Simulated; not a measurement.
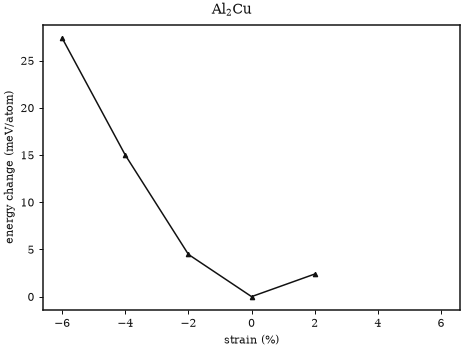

The figure shows the energy change against strain for Al₂Cu, space group Fm-3m (No. 225).

Cell as given: a = 4.055 Å, b = 4.055 Å, c = 5.734 Å, α = 90.00°, β = 90.00°, γ = 90.00°; 6 atoms.

How it was computed, with an electronic-structure code: energy, stress and cell of a relaxed crystal along a series of strains, atoms and what the cell freedom names relaxed within the symmetry; plane waves with PAW datasets, Γ-centred k mesh; energies extrapolated to zero smearing. Level: r2SCAN, no spin polarisation.

| setting | value |
| --- | --- |
| wave cutoff | 500 eV |
| k mesh | 10×10×6 |
| occupations | Gaussian |
| smearing width | 0.1 eV |
| strain kind | uniaxial along a |
| cell freedom | lengths b and c free, angles held |

The points at strain 4 % and 6 % are left out of the plot. What values does the calculation give there?

```
strain (%)  energy change (meV/atom)
         4                     13.06
         6                     30.09
```

Keep in mind: given cell holds a small stress on this mesh.

Wall-clock times with 6 atoms in the input: r2SCAN single point, 27 s; r2SCAN cell relaxation (6 runs), 4 to 6.6 min each. They ran on one thread of Intel Xeon at 2.7 GHz. The times give a sense of scale, and aren't a controlled comparison. The hosts were shared with other jobs. The program was a development build.
